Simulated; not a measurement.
# A series of single points on Al2O3

System: Al2O3 (R-3, 10 atoms in the cell).
Method: DFT PBE, scalar-relativistic, plane waves, PAW, no spin polarisation.

The 6 runs differ only in the geometry, by a shift of atoms along one path in a fixed cell. The shift s is measured from run 4: Al1 moves along the Cartesian direction (0.00, 0.00, 1.00), and Al2, Al3, Al4, O5, O6, O7 and O8 with it in fixed proportion. The structure derives from an entry of the Crystallography Open Database.

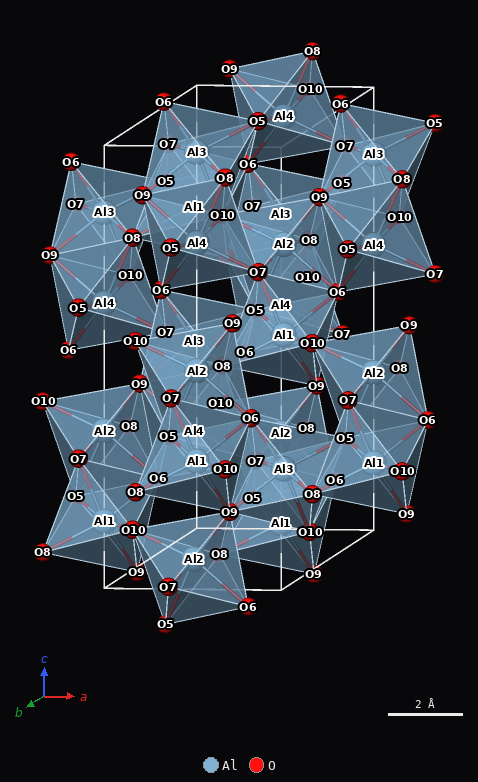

Figure 1. The structure of run 4 (polyhedral view of the cell 3 times as large as that of the calculation, set on its symmetry axes, seen at an oblique angle; polyhedra are completed across the faces of the cell; atoms are numbered from 1 in the order of the input). An atom can appear more than once, as a periodic image.

### Input of run 4
```yaml
crystal:
  lattice:
    - [2.4043544195, 1.3881546713, 4.3744828561]
    - [-2.4043544195, 1.3881546713, 4.3744828561]
    - [0.0, -2.7763093427, 4.3744828561]
  atoms:
    - { symbol: Al, position: [0.8487189554, 0.8487189554, 0.8487189554] }
    - { symbol: Al, position: [0.6444230912, 0.6444230912, 0.6444230912] }
    - { symbol: Al, position: [0.1512810446, 0.1512810446, 0.1512810446] }
    - { symbol: Al, position: [0.3555769088, 0.3555769088, 0.3555769088] }
    - { symbol: O, position: [0.0555635794, 0.4432103946, 0.7518003947] }
    - { symbol: O, position: [0.7518003947, 0.0555635794, 0.4432103946] }
    - { symbol: O, position: [0.4432103946, 0.7518003947, 0.0555635794] }
    - { symbol: O, position: [0.9444364206, 0.5567896054, 0.2481996053] }
    - { symbol: O, position: [0.2481996053, 0.9444364206, 0.5567896054] }
    - { symbol: O, position: [0.5567896054, 0.2481996053, 0.9444364206] }
basis:
  ecutwfc: 420
kpoints:
  mp_grid: { grid: [6, 6, 6] }
hamiltonian:
  xc: pbe
scf:
  occupations: { method: gaussian, width: 0.05 }
output:
  forces: true
  stress: true
  eigenvalues: true
```

Command:
```bash
dft run input.yaml --threads 2 --pin off --max-ram 5120MiB --backend cpu --events-out ev --progress --plain --runs-dir out
```

Run 5 differs from it as follows:
```diff
-    - { symbol: Al, position: [0.8487189554, 0.8487189554, 0.8487189554] }
-    - { symbol: Al, position: [0.6444230912, 0.6444230912, 0.6444230912] }
-    - { symbol: Al, position: [0.1512810446, 0.1512810446, 0.1512810446] }
-    - { symbol: Al, position: [0.3555769088, 0.3555769088, 0.3555769088] }
-    - { symbol: O, position: [0.0555635794, 0.4432103946, 0.7518003947] }
-    - { symbol: O, position: [0.7518003947, 0.0555635794, 0.4432103946] }
-    - { symbol: O, position: [0.4432103946, 0.7518003947, 0.0555635794] }
-    - { symbol: O, position: [0.9444364206, 0.5567896054, 0.2481996053] }
-    - { symbol: O, position: [0.2481996053, 0.9444364206, 0.5567896054] }
-    - { symbol: O, position: [0.5567896054, 0.2481996053, 0.9444364206] }
+    - { symbol: Al, position: [0.8510049399, 0.8510049399, 0.8510049399] }
+    - { symbol: Al, position: [0.6467090757, 0.6467090757, 0.6467090757] }
+    - { symbol: Al, position: [0.1489950601, 0.1489950601, 0.1489950601] }
+    - { symbol: Al, position: [0.3532909243, 0.3532909243, 0.3532909243] }
+    - { symbol: O, position: [0.0559722547, 0.4436190699, 0.7506001316] }
+    - { symbol: O, position: [0.7506001316, 0.0559722547, 0.4436190699] }
+    - { symbol: O, position: [0.4436190699, 0.7506001316, 0.0559722547] }
+    - { symbol: O, position: [0.9440277453, 0.5563809301, 0.2493998684] }
+    - { symbol: O, position: [0.2493998684, 0.9440277453, 0.5563809301] }
+    - { symbol: O, position: [0.5563809301, 0.2493998684, 0.9440277453] }
```

### Results, with one run withheld

```csv
run,shift s of Al1 (Å),"free energy per atom, from the lowest run given (meV)",pressure (GPa),gap on the mesh (eV),force along the path (eV/Å)
1,−0.0600,14.87,1.17,5.77,3.480
2,−0.0450,10.03,0.87,5.79,2.977
3,−0.0300,5.94,0.61,5.81,2.477
4,0.0000,0.00,0.23,5.84,1.483
5,0.0300,?,?,?,?
6,0.1050,2.60,0.40,5.82,−1.979
```

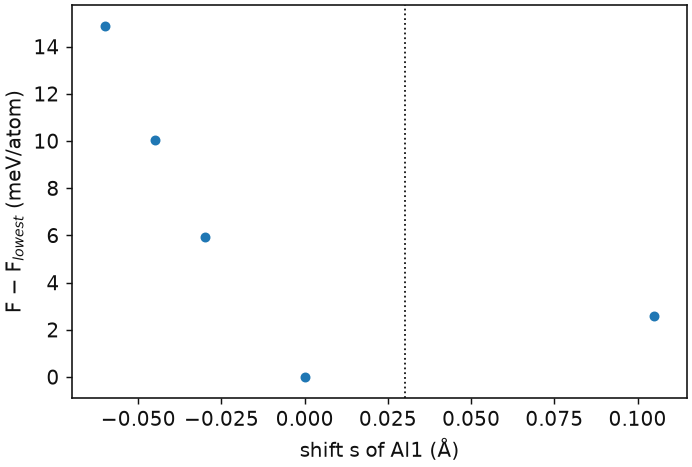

Figure 2. Free energy per atom of the runs given; the dotted line marks run 5.

Estimate the energy of run 5 from the others.

A cubic polynomial in the coordinate, fitted to the 5 runs given, misses them by under 0.01 meV per atom. With x = s + 0.0060, it reads F = 0.94929 − 168.14 x + 1656.4 x² − 68.878 x³ (meV per atom). At run 5 it gives −2.96 meV per atom, and the run itself gives −2.96. The slope of the fit gives a force −dF/ds of 0.491 eV/Å along the path (summed over the atoms that move), and the printed forces give 0.494 eV/Å. The fit has its minimum at s = 0.0449 Å. The gap on the mesh lies between 5.77 eV (run 1) and 5.85 eV (run 5); run 5 has 5.85 eV. These are gaps of this functional on this mesh, which can miss the band edges; they aren't the measured gap.

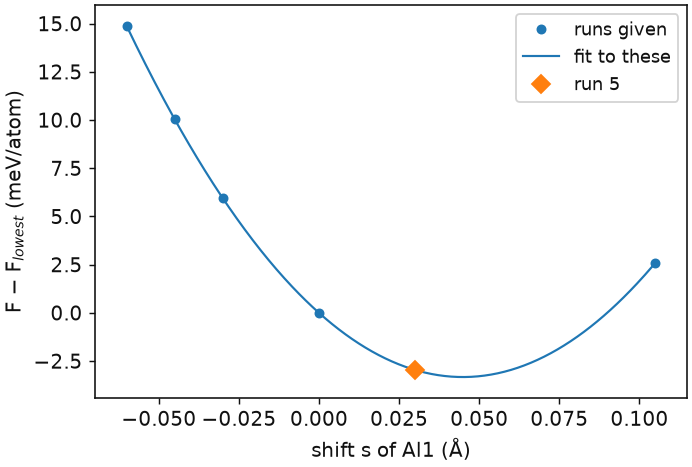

Figure 3. The fit and the withheld run.

### Output, shortened to warnings, some set-up lines, iterations and results (run 5)
```
Basis set: ecut = 420 eV, 1707 PW (Γ), exchange–correlation on 72×72×72 points (8 copies of the dense FFT grid, shifted against one another)
Symmetry: 6 space group operations
k-points: 40 of 216
Initial density: superposition of atomic densities (neutral atoms: chi_scale 0, normalization atom), corrected by the library's trained network
[...]
SCF iter   1: F=—  HF=-5569.602913 eV  |F-HF|=—  |Δ(HF+E_count)|=         —  Δρ=1.68e-3  dr2=1.29e-3  ethr=1.77e-3  ⟨swp⟩=7.8  Hψ=7278  notcnv=0  defer=34
SCF iter   2: F=—  HF=-5569.604501 eV  |F-HF|=—  |Δ(HF+E_count)|=   1.59e-3  Δρ=8.71e-4  dr2=2.95e-4  ethr=2.69e-6  ⟨swp⟩=2.0  Hψ=2645  notcnv=0  defer=69
SCF iter   3: F=—  HF=-5569.605097 eV  |F-HF|=—  |Δ(HF+E_count)|=   5.97e-4  Δρ=2.46e-4  dr2=3.20e-5  ethr=6.15e-7  ⟨swp⟩=2.0  Hψ=1930  notcnv=0  defer=42
SCF iter   4: F=—  HF=-5569.605166 eV  |F-HF|=—  |Δ(HF+E_count)|=   6.83e-5  Δρ=5.28e-5  dr2=1.27e-6  ethr=6.67e-8  ⟨swp⟩=2.0  Hψ=1918  notcnv=0  defer=42
SCF iter   5: F=-5569.605167 eV  HF=-5569.605167 eV  |F-HF|=1.47e-8  |Δ(HF+E_count)|=   1.23e-6  Δρ=1.13e-5  dr2=5.36e-8  ethr=2.66e-9  ⟨swp⟩=2.0  Hψ=2120  notcnv=0  defer=42
SCF iter   6: F=-5569.605167 eV  HF=-5569.605167 eV  |F-HF|=1.68e-9  |Δ(HF+E_count)|=  1.27e-10  Δρ=2.73e-6  dr2=3.57e-9  ethr=1.12e-10  ⟨swp⟩=8.2  Hψ=5775  notcnv=0
SCF 1 converged in 6 iterations: F = -5569.605167 eV  dr2 = 3.57e-9
SCF converged after 6 iterations
Free energy (F): -5569.605167 eV
Harris-Foulkes:  -5569.605167 eV  (|F-HF|=1.68e-9)
Internal energy: -5569.605167 eV  (E = F + TS)
E sigma→0 (E₀):  -5569.605167 eV
Fermi energy:    10.284868 eV
--- Per-component energies (eV) ---
  E_band       = 52.957373
  E_kinetic    = 1178.355601
  E_local      = -2008.472685  (includes V_loc(G=0)·N_el)
  E_nonlocal   = 323.398230
  E_hartree    = 743.817178
  E_xc         = -612.296553
  E_vxc        = -695.395243  (∫ρ·V_xc dr)
  E_paw        = -2820.984927  (= ΣΔE_a)
  E_vpaw       = -232.577170  (= ΣTr[D̂ρ^β])
  E_aug_tail   = 0.015143  (compensation charges beyond the density's cutoff)
  E_ewald      = -2373.437154
  E_smearing   = -0.000000  (= −TS)
  E_closure    = -0.000000  (closes the sum)
  Σ components = -5569.605167   (vs F -5569.605167, Δ=0.00e0)
--- Forces (eV/Å), atoms counted from 1 ---
  atom   1  Al     0.00000000    -0.00000000     0.12271443
  atom   2  Al     0.00000000    -0.00000000     0.11866509
  atom   3  Al     0.00000000     0.00000000    -0.12271443
  atom   4  Al    -0.00000000     0.00000000    -0.11866509
  atom   5  O      0.00193628     0.01076955    -0.00391601
  atom   6  O     -0.01029485    -0.00370791    -0.00391601
  atom   7  O      0.00835856    -0.00706165    -0.00391601
  atom   8  O     -0.00193628    -0.01076955     0.00391601
  atom   9  O      0.01029485     0.00370791     0.00391601
  atom  10  O     -0.00835856     0.00706165     0.00391601
  max |Σ_I F_I| component: 1.73e-18 eV/Å
--- Stress (GPa, compression-positive) ---
        0.038557      -0.000002      -0.000000
        0.000002       0.038557      -0.000000
       -0.000000      -0.000000       0.049439
  P = ⅓ Tr σ = 0.0422 GPa (0.422 kbar)
```

Time and hardware: 6 timed runs behind this (PBE single point; inputs of 10 atoms) needed 2.9 to 3 s of wall time each (median 3 s), on 2 threads of Arm Neoverse V2. The hosts were shared, and the program was a development build.
